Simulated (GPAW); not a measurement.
# TiS (P-6m2) in GPAW: single point with LDA+U

Aim: the single point of TiS with LDA+U.

Program: GPAW 26.7.0. These are calculated values, not measurements. Logs are shortened: lines on timing, memory, paths and dates and some standing lists are left out, and cuts for length are marked. The log counts tension as positive stress, the text compression.

### 1 The structure

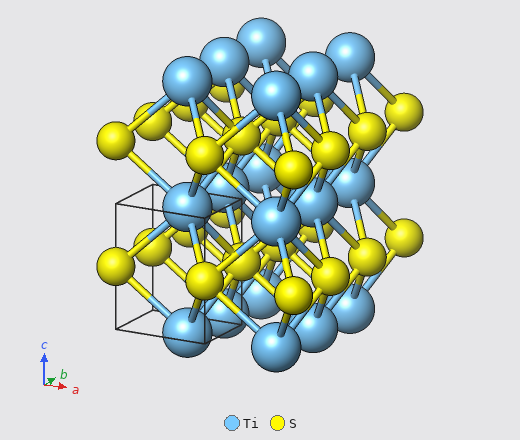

The structure, seen slightly off an axis (titanium blue, sulfur yellow).

The cell comes from a database or a generator and needn't be the stable form of this composition.

### 2 Single point, LDA+U

Contents of run.py:

```python
from ase.dft.bandgap import bandgap
from ase.io import read, write
from ase.units import GPa
from gpaw import GPAW, PW, setup_paths

setup_paths.insert(0, '.')

atoms = read('POSCAR')

calc = GPAW(mode=PW(500),
            xc='LDA',
            kpts={'size': (8, 8, 7), 'gamma': True},
            occupations={'name': 'fermi-dirac', 'width': 0.05},
            setups={'Ti': ':d,4.0'},
            nbands=19,
            maxiter=120,
            txt='gpaw.txt')
atoms.calc = calc
energy = atoms.get_potential_energy()
forces = atoms.get_forces()
stress = atoms.get_stress()
calc.write('gs.gpw')
write('result.traj', atoms)
print(f'Energy: {energy:.6f} eV')
print('Forces (eV/A):')
print(forces.round(4))
print('Stress (GPa):', (stress / GPa).round(3))
print('Fermi level:', round(calc.get_fermi_level(), 4), 'eV')
print(f'Gap: {bandgap(calc)[0]:.4f} eV, direct: {bandgap(calc, direct=True)[0]:.4f} eV')
```

Contents of POSCAR:

```
TiS
1.0
    3.2671707815      0.0000000000      0.0000000000
   -1.6335853908      2.8294528953      0.0000000000
    0.0000000000      0.0000000000      3.2170621100
Ti S
1 1
Direct
    0.6666666667      0.3333333333      0.0000000000
    0.0000000000      0.0000000000      0.5000000000
```

Potentials or basis: PAW data sets generated in the run's folder for this functional, pw.

Launch:

```bash
$ gpaw-setup -f LDA S Ti
$ OMP_NUM_THREADS=1 python run.py
```

gpaw.txt:

```text
__  _  _
 | _ |_)|_||  |
 |__||  | ||/\| - 26.7.0

Input parameters:
  mode=PW(ecut=500.0),
  kpts=MonkhorstPack(size=(8, 8, 7), gamma=True),
  maxiter=120,
  nbands=19,
  occupations=Occupations(name='fermi-dirac', width=0.05),
  setups={'Ti': ':d,4.0'},
  xc=XC(name='LDA')

Diagonalizing LCAO Hamiltonian
Converting LCAO to pw mode

       S

            Ti

Atoms  # Å, Bohr magnetons
|   | symbol |        x |        y |        z |    initial magnetic moments |
|---|--------|----------|----------|----------|-----------------------------|
| 0 |     Ti | 1.633585 | 0.943151 | 0.000000 | ( 0.0000,  0.0000,  0.0000) |
| 1 |      S | 0.000000 | 0.000000 | 1.608531 | ( 0.0000,  0.0000,  0.0000) |

Unit cell  # Å
| periodic |         x |        y |        z |  lengths |     angles |
|----------|-----------|----------|----------|----------|------------|
|      yes |  3.267171 | 0.000000 | 0.000000 | 3.267171 |  90.000000 |
|      yes | -1.633585 | 2.829453 | 0.000000 | 3.267171 |  90.000000 |
|      yes |  0.000000 | 0.000000 | 3.217062 | 3.217062 | 120.000000 |

Number of symmetries: 12
Symmetry operations  # r_c * U_cc + t_c -> r_c
|    | kind |            matrix            |
|----|------|------------------------------|
|  0 |  σ   |  1, 1, 0,  0,-1, 0,  0, 0, 1 |
|  1 |  C2  |  1, 1, 0,  0,-1, 0,  0, 0,-1 |
|  2 |  E   |  1, 0, 0,  0, 1, 0,  0, 0, 1 |
|  3 |  σ   |  1, 0, 0,  0, 1, 0,  0, 0,-1 |
|  4 |  C3  |  0, 1, 0, -1,-1, 0,  0, 0, 1 |
|  5 |  S3  |  0, 1, 0, -1,-1, 0,  0, 0,-1 |
|  6 |  σ   |  0,-1, 0, -1, 0, 0,  0, 0, 1 |
|  7 |  C2  |  0,-1, 0, -1, 0, 0,  0, 0,-1 |
|  8 |  σ   | -1, 0, 0,  1, 1, 0,  0, 0, 1 |
|  9 |  C2  | -1, 0, 0,  1, 1, 0,  0, 0,-1 |
| 10 |  C3  | -1,-1, 0,  1, 0, 0,  0, 0, 1 |
| 11 |  S3  | -1,-1, 0,  1, 0, 0,  0, 0,-1 |

BZ-sampling:
  Number of BZ points: 448
  Number of IBZ points: 40

  Monkhorst-Pack size: [8, 8, 7]
  Monkhorst-Pack shift: [0.0625, 0.0625, 0.0]

K-points  # in reciprocal-cell coordinates
|     |                                coordinates |     weight |
|-----|--------------------------------------------|------------|
|   0 | (  0.00000000,   0.00000000,   0.00000000) | 0.00223214 |
|   1 | (  0.00000000,   0.00000000,   0.14285714) | 0.00446429 |
|   2 | (  0.00000000,   0.00000000,   0.28571429) | 0.00446429 |
|   3 | (  0.00000000,   0.00000000,   0.42857143) | 0.00446429 |
|   4 | (  0.12500000,   0.00000000,   0.00000000) | 0.01339286 |
|   5 | (  0.12500000,   0.00000000,   0.14285714) | 0.02678571 |
|   6 | (  0.12500000,   0.00000000,   0.28571429) | 0.02678571 |
|   7 | (  0.12500000,   0.00000000,   0.42857143) | 0.02678571 |
|   8 | (  0.25000000,  -0.12500000,   0.00000000) | 0.01339286 |
|   9 | (  0.25000000,  -0.12500000,   0.14285714) | 0.02678571 |
| ... |                                            |            |
|  39 | (  0.50000000,   0.50000000,   0.42857143) | 0.01339286 |

Plane wave coefficients: 769
Cutoff: 500.0 eV

Spin-components: 1 (collinear spins)
Bands:           19
Projectors:      11
Spin-degeneracy: 2
Datatype:        complex128

Parallelization:
  kpt:    1
  domain: 1
  band:   1

Density:
  Valence electrons: 18.0
  Components: 1
  Grid points: [18 18 18]
  Charge: 0.0  # |e|

Potential:
  Grid points: [18 18 18]

species:
  Ti:
    name:    Titanium
    Z:       22.0
    valence: 12
    core:    10
    charge:  0.0  # [|e|]
    Hubbard: {U: 4.0,  # eV
              l: 2,
              scale: True}
    compensation charges:
      type: gauss
      rc: 0.38  # [Å]
      lmax: 2
    cutoffs:
      filter: 2.23  # [Å]
      core: 1.02  # [Å]
    projectors
    | kind |    occ | energy [eV] | rcut [Å] |
    |------|--------|-------------|----------|
    |   3s |  2.000 |     -62.257 |    1.270 |
    |   4s |  2.000 |      -4.593 |    1.270 |
    |   3p |  6.000 |     -38.791 |    1.058 |
    |   4p |  0.000 |      -1.536 |    1.058 |
    |   3d |  2.000 |      -4.463 |    1.058 |
    |    d |        |      22.748 |    1.058 |

    Using partial waves for Ti as LCAO basis

  S:
    name:    Sulfur
    Z:       16.0
    valence: 6
    core:    10
    charge:  0.0  # [|e|]
    compensation charges:
      type: gauss
      rc: 0.24  # [Å]
      lmax: 2
    cutoffs:
      filter: 1.77  # [Å]
      core: 1.66  # [Å]
    projectors
    | kind |    occ | energy [eV] | rcut [Å] |
    |------|--------|-------------|----------|
    |   3s |  2.000 |     -17.278 |    0.974 |
    |   3p |  4.000 |      -7.106 |    0.979 |
    |    s |        |       9.933 |    0.974 |
    |    p |        |      20.105 |    0.979 |
    |    d |        |       0.000 |    0.900 |

    Using partial waves for S as LCAO basis

Reference energy: -33998.532996  # eV

eigensolver:
  PPCG
  Converge bands: occupied
  niter=2

density mixing:
  MSR1-Mixer
  Pratt-step length: 0.05
  Maximum mixing coefficient: 0.75
  Old densities: 10
  SVD Regularization: 0.005
  Good broyden scale: 1.0
  Trust region scale: 1.0
  Backstep threshold: 4.0
  History deletion threshold: 6.0
  Fourier metric: weight=20.0, sigma=0.015

occupation numbers:
  Fermi-Dirac:
    width: 0.0500  # eV

poisson solver:
  ecut: 4000.0  # eV

xc functional:
  name: None

convergence criteria:
- Maximum [total energy] change in last 3 cyles: 0.0005 eV / valence electron
- Maximum integral of absolute [dens]ity change: 0.0001 electrons / valence electron
- Maximum integral of absolute [eigenst]ate change: 4e-08 eV^2 / valence electron
maximum number of iterations: 120

SCF iterations
|iter     | |      energy | eigst |  dens |
|---------|-|-------------|-------|-------|
|iter:   1| |  -12.633765 | +0.39 |       |
|iter:   2| |  -12.503698 | -2.14 | -1.17 |
|iter:   3| |  -12.175387 | -1.55 | -1.22 |
|iter:   4| |  -12.179362 | -3.21 | -1.71 |
|iter:   5| |  -12.186919 | -3.45 | -1.99 |
|iter:   6| |  -12.187905c| -4.34 | -2.67 |
|iter:   7| |  -12.188080c| -5.78 | -3.26 |
|iter:   8| |  -12.188135c| -6.12 | -3.65 |
|iter:   9| |  -12.188138c| -7.30 | -4.21c|
|iter:  10| |  -12.188138c| -8.13c| -4.83c|

Converged in 10 steps
Energy contributions relative to reference atoms: (reference = -33998.532996)

Energy contributions:
  Kinetic:           9.719967
  Coulomb:          -9.968220
  Zero:              0.049753
  External:          0.000000
  Xc:              -11.988157
  Entropy:          -0.002961
  Spinorbit:         0.000000
  ----------------------------
  Free energy:     -12.189619
  Extrapolated:    -12.188138

dipole moment: (-2.896972, -10.366888, -10.322741)  # |e|*Ang

Fermi level: 10.505
Eigenvalues  # (at kpt = [0.000, 0.000, 0.000])
| band index |      eig [eV] | occ [0-2] |
|------------|---------------|-----------|
|          0 |       -47.545 |     2.000 |
|          1 |       -24.140 |     2.000 |
|          2 |       -23.953 |     2.000 |
|          3 |       -23.953 |     2.000 |
|          4 |        -5.492 |     2.000 |
|          5 |         7.147 |     2.000 |
[... 9 lines left out ...]
|         15 |        18.489 |     0.000 |
|         16 |        18.489 |     0.000 |
|        ... |               |           |
|         18 |        23.939 |     0.000 |

No gap
No difference between direct/indirect transitions

Forces  # eV/Ang
|        x |        y |       z |
|----------|----------|---------|
| -0.00000 | -0.00000 | 0.00000 |  # Ti   0
|  0.00000 | -0.00000 | 0.00000 |  # S    1

Stress tensor  # eV/Ang^3
|        x |        y |        z |
|----------|----------|----------|
| 0.025813 | 0.000000 | 0.000000 |
| 0.000000 | 0.025813 | 0.000000 |
| 0.000000 | 0.000000 | 0.030798 |

# Writing to gs.gpw (mode='')
```

Wall time 28 s (1 thread of Intel Xeon Platinum 8259CL at 2.50GHz (Skylake/Cascade Lake), shared host); peak memory 0.14 GiB.

What came out:

* Free energy: -12.1896 eV
* Pressure: -4.4 GPa
* Band gap on the k mesh: none (metal or under the smearing width)

Caveat: the cutoff is short for stress and forces, so pressures can be off by a GPa or more; U without spin polarisation on a metal has little footing.
